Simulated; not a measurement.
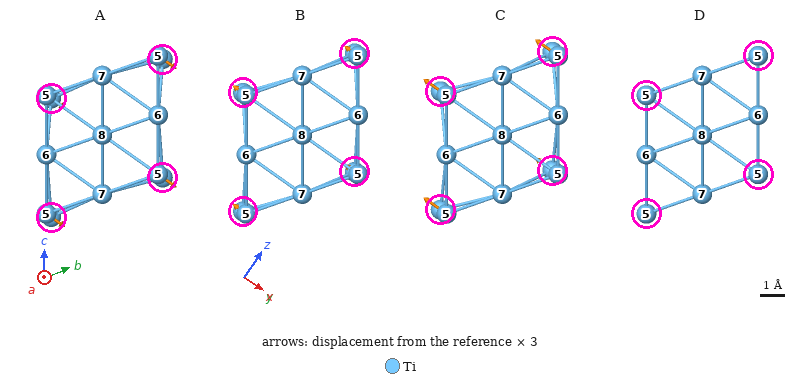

Solid Ti (Fm-3m): a Ti atom (one in each cell of 8 atoms) is moved along Cartesian [1 1 0], all else fixed. A ball-and-stick model of the cell of the calculation, seen along the a axis. The ringed atoms are those of the scanned coordinate. Orange arrows: displacements from the reference.

The calculation used DFT PBEsol, scalar-relativistic, plane waves, PAW. (plane-wave cutoff 420 eV; k-point mesh 10 × 10 × 10; occupations gaussian; smearing width 0.15 eV; no spin polarisation). Energies (free energies at the smearing named) are counted from the cell as listed in its source, which wasn't relaxed.

### Rank the frames from lowest to highest energy.

Lowest first: D (the displacement 0.00 Å, 0.0 meV/cell), B (the displacement −0.18 Å, 68.1 meV/cell), A (the displacement 0.24 Å, 127.0 meV/cell), C (the displacement −0.30 Å, 209.1 meV/cell). Over the whole scan: the lowest computed point lies at the displacement 0.00 Å (0.0 meV/cell). The end points stand at 209.1 meV/cell (−0.30 Å) and 209.1 meV/cell (0.30 Å). A fit over the points gives a curvature at zero of about 4 eV/Å². The well is symmetric. At the highest point the shortest interatomic distance is 2.57 Å, against 2.87 Å in the reference. The distortion takes the space group from Fm-3m to Imm2.

Cost: 10 of the runs behind this (PBEsol single point; inputs of 8 atoms) took 6.3 to 26 s of wall time each (median 25 s), on 2 threads of Intel Xeon 6975P-C (Granite Rapids). Launch command: `dft run input.yaml --threads 2 --pin off --max-ram 5120MiB --backend cpu --events-out ev --progress --plain --runs-dir out`. The hosts were shared with other jobs. The program was a development build.
